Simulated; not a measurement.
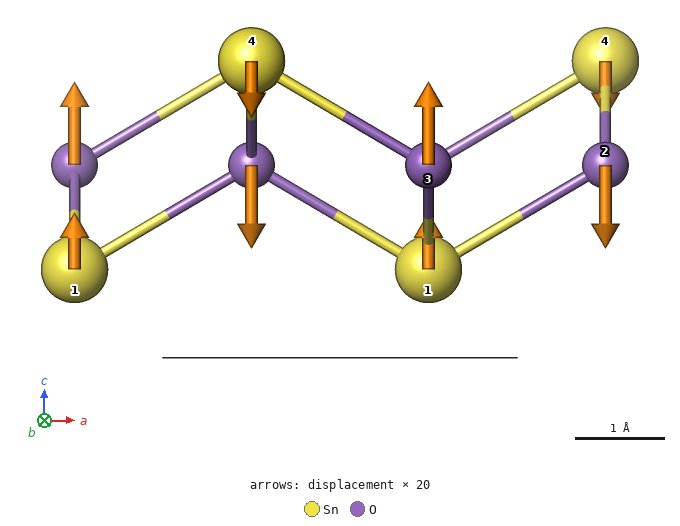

A relaxation of a slab of composition SnO. The starting structure is drawn; orange arrows show the displacements, 20 times their true length.

Style: ball-and-stick. Shown: the 1 × 2 repeat of the cell, outlined in the plane, without the vacuum, along the b axis.

Case: strain along x +0.050, atoms relaxed.

These are results of DFT PBE+D3(BJ), scalar-relativistic, plane waves, PAW, not measurements.

Input
```yaml
crystal:
  lattice:
    - [4.0115871842, -1.44282e-05, 0.0]
    - [1.52285e-05, 3.820559223, 0.0]
    - [0.0, 0.0, 30.6349243709]
  atoms:
    - { symbol: Sn, position: [0.7499972411, 0.2500027589, 0.4614157248] }
    - { symbol: O, position: [0.2499972411, 0.2500027589, 0.5] }
    - { symbol: O, position: [0.7499972411, 0.7500027589, 0.5] }
    - { symbol: Sn, position: [0.2499972411, 0.7500027589, 0.5385842752] }
  periodic: [true, true, false]
basis:
  ecutwfc: 420
kpoints:
  mp_grid: { grid: [6, 6, 1] }
  band_path:
    path:
      - [0, 0, 0]
      - [0.5, 0, 0]
      - [0.5, 0.5, 0]
      - [0, 0.5, 0]
      - [0, 0, 0]
      - [0.5, 0.5, 0]
    npoints: 8
hamiltonian:
  xc: pbe
  dispersion: d3bj
scf:
  occupations: { method: gaussian, width: 0.02 }
output:
  forces: true
  stress: true
  eigenvalues: true
  write_density: true
  write_potential: true
  elf: true
  volumetric_format: npy
relax:
  adjacent_minimum: "off"
  f_tol: 0.01
  max_steps: 40
```

Run as
```bash
dft run input.yaml --threads 2 --pin off --max-ram 5120MiB --backend cpu --events-out ev --progress --plain --runs-dir out
```

What did the optimiser do to the structure, and how much energy did it gain?

Answer. The largest moves relative to the layer's centre, 0.048 Å, are those of O2 and O3. O3 goes along the normal (+c). By element the largest moves are O 0.048 Å, Sn 0.033 Å. The lattice vectors keep their values. Some distances before and after: O3–Sn4 2.328 → 2.289 Å, O2–Sn4 2.246 → 2.254 Å. Among the angles between lasting bonds that change: O2–Sn1–O2 119.0° → 122.4°, Sn1–O2–Sn1 119.0° → 122.4°. The energy falls by 27.6 meV per cell of the calculation in 4 geometry steps. Largest force component: 0.47 eV/Å at the start, under 0.0001 eV/Å at the end.

Time and hardware: the PBE+D3(BJ) relaxation behind this (4 atoms in its input) took 23 s of wall time on 2 threads of Intel Xeon 6975P-C (Granite Rapids), with a peak memory of 0.76 GiB. The host was shared with other jobs. The program was a development build.
